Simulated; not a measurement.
A series of calculations on TiSi

### Relaxation

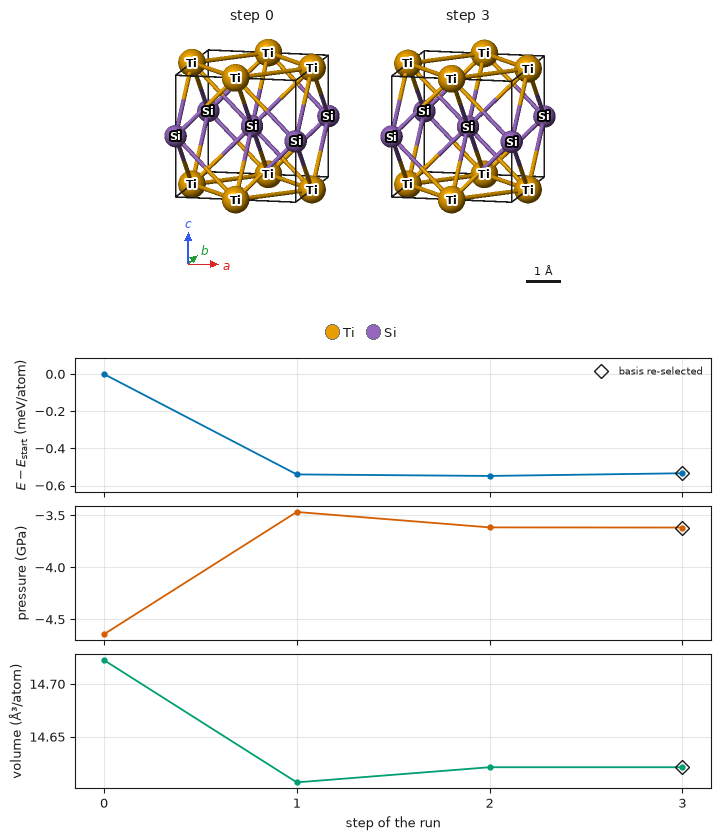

First and last geometry of a relaxation of a crystal of TiSi (set up in Cmmm), with the history of the run. A ball-and-stick model of the cell of the calculation, seen slightly off an axis.

Case: biaxial strain in the a-b plane of +3.0 %; c and atoms relaxed.

Theory: DFT PBEsol, scalar-relativistic, plane waves, PAW. Settings: plane-wave cutoff 420 eV; k-point mesh 14 × 12 × 14; occupations gaussian; smearing width 0.1 eV; no spin polarisation; cell relaxed at fixed a, b, gamma; force threshold 0.008 eV/Å; at most 40 steps.

> What do the curves and the structures tell?

It converged. The atoms keep their places relative to the cell (all moves are under 0.005 Å). Cell: a unchanged at 3.709 Å, b unchanged at 4.267 Å, c 3.721 → 3.695 Å (−0.7 %). Volume −0.7 %. Near-neighbour distances that change, for instance: Si–Ti 2.627 → 2.618 Å, Si–Ti 2.831 → 2.822 Å. The space group stays Cmmm (No. 65). The energy falls by 0.5 meV per atom in 2 accepted moves (3 points after the start). All forces vanish by symmetry, so only the cell relaxes. Pressure: −4.64 GPa at the start and −3.62 GPa at the end. At 1 point the geometry stayed and the basis and grid were re-selected for the new cell (energy shift of less than 0.05 meV per atom at most each time). Cost: 30 s on 2 threads of Intel(R) Xeon(R) 6975P-C (Granite Rapids), on a shared host, peak memory 0.78 GiB.

### Relaxation

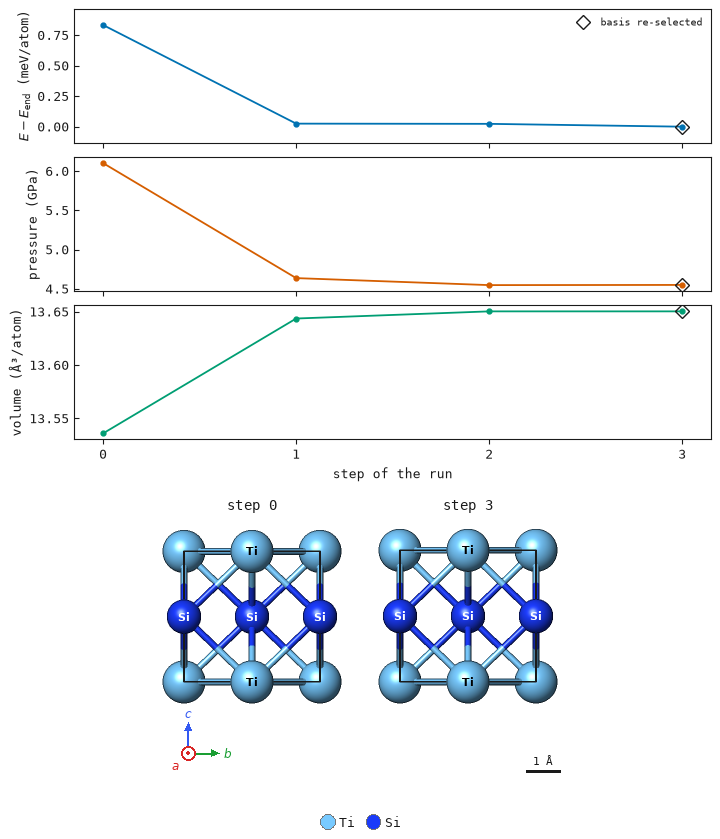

First and last geometry of a relaxation of solid TiSi (set up in Cmmm), with the history of the run. A ball-and-stick model of the cell of the calculation, seen along the a axis.

Case: biaxial strain in the a-b plane of -3.0 %; c and atoms relaxed.

These are results of DFT PBEsol, scalar-relativistic, plane waves, PAW, not measurements.

Input
```yaml
crystal:
  lattice:
    - [3.4927679514, 0.0, 0.0]
    - [0.0, 4.0186112714, 0.0]
    - [0.0, 0.0, 3.8574895791]
  atoms:
    - { symbol: Ti, position: [0.0, 0.5, 0.0] }
    - { symbol: Ti, position: [0.5, 0.0, 0.0] }
    - { symbol: Si, position: [0.0, 0.0, 0.5] }
    - { symbol: Si, position: [0.5, 0.5, 0.5] }
basis:
  ecutwfc: 420
kpoints:
  mp_grid: { grid: [14, 12, 14] }
hamiltonian:
  xc: pbesol
scf:
  occupations: { method: gaussian, width: 0.1 }
output:
  forces: true
  stress: true
  eigenvalues: true
relax:
  adjacent_minimum: "off"
  f_tol: 0.008
  max_steps: 40
  cell: { stress_tol: 0.015, fix: [a, b, gamma] }
```

Run as
```bash
dft run input.yaml --threads 2 --pin off --max-ram 5120MiB --backend cpu --events-out ev --progress --plain --runs-dir out
```

Did the run converge, and what did it change?

Answer. It converged. The atoms keep their places relative to the cell (all moves are under 0.005 Å). The drawn cell changes as follows: a unchanged at 3.493 Å, b unchanged at 4.019 Å, c 3.857 → 3.890 Å (+0.8 %); the volume changes by +0.8 %. Near-neighbour distances that change, for instance: Ti1–Si4 2.602 → 2.614 Å, Ti1–Si3 2.785 → 2.797 Å. The space group stays Cmmm (No. 65). Over 2 accepted moves (3 points after the start) the energy falls by 0.8 meV per atom. All forces vanish by symmetry, so only the cell relaxes. Pressure: 6.10 GPa at the start and 4.55 GPa at the end. At 1 point the geometry stayed and the basis and grid were re-selected for the new cell (energy shift of less than 0.05 meV per atom at most each time). The run took 28 s on 2 threads of Intel(R) Xeon(R) 6975P-C (Granite Rapids) (shared host), peak memory 0.75 GiB.

### Series

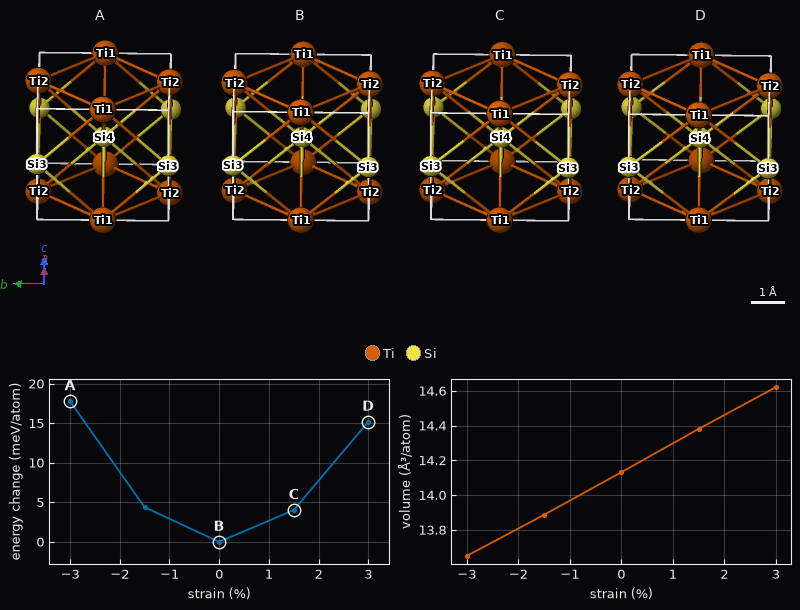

Members of a series of calculations on solid TiSi (set up in Cmmm), marked on the first curve. Style: ball-and-stick. Shown: the cell of the calculation, from a free direction.

Method: DFT PBEsol, scalar-relativistic, plane waves, PAW. (plane-wave cutoff 420 eV; k-point mesh 14 × 12 × 14; occupations gaussian; smearing width 0.1 eV; no spin polarisation)

Describe the series.

Biaxial strain in the a–b plane, c and atoms relaxed. A (strain −3.0 %): energy change 17.8 meV/atom, volume 13.65 Å³ per atom. B (strain 0.0 %): energy change 0.0 meV/atom, volume 14.13 Å³ per atom. C (strain 1.5 %): energy change 4.0 meV/atom, volume 14.38 Å³ per atom. D (strain 3.0 %): energy change 15.2 meV/atom, volume 14.62 Å³ per atom. The rest compares A with D. The volume changes by +7.1 %, with a 3.493 → 3.709 Å (+6.2 %), b 4.019 → 4.267 Å (+6.2 %), c 3.890 → 3.695 Å (−5.0 %). Among the bonded contacts that change: Ti–Ti 2.662 → 2.827 Å, Si–Ti 2.797 → 2.822 Å.
